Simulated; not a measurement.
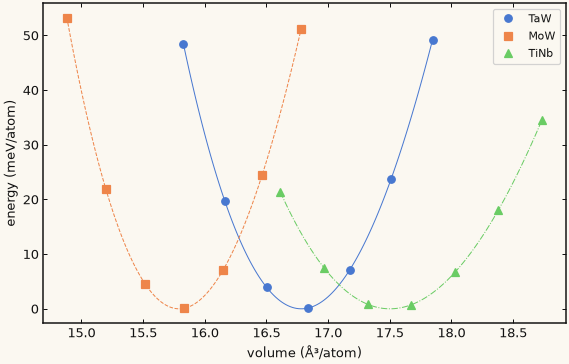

Plotted: energy against volume, with one curve for each compound, for MoW, TaW and TiNb (all in space group Cmmm (No. 65)).

Calculation: plane-wave DFT, no spin polarisation; energies at scaled volumes of the given cell, shape and fractions fixed, counted from the fit's minimum, third-order Birch-Murnaghan fit. Level: r2SCAN.

```tsv
setting	value
k mesh	10×10×6
occupations	Fermi–Dirac
smearing width	0.05 eV
potentials	built-in PAW
wave cutoff	500 eV
density cutoff	2000 eV
```

Question: Order the curves by fitted equilibrium volume, smallest first.

Answer: MoW 15.792, TaW 16.783, TiNb 17.501 Å³/atom.

Question: Order the curves by fitted bulk modulus, smallest first.

Answer: TiNb 140.8, TaW 258.7, MoW 293.8 GPa.

Keep in mind: the atomic fractions, and in a volume scan the shape, are frozen while scaling, which makes layered, chain and framework solids too stiff.

Run times: 3 timed runs behind this (r2SCAN equation of state; inputs of 2 atoms) needed 28 to 33 s of wall time each, on 2 threads of AMD EPYC 7R43 (Zen 3) or Intel Xeon Platinum 8375C (Ice Lake). The hosts were shared, so the times are rough. The program was a development build.
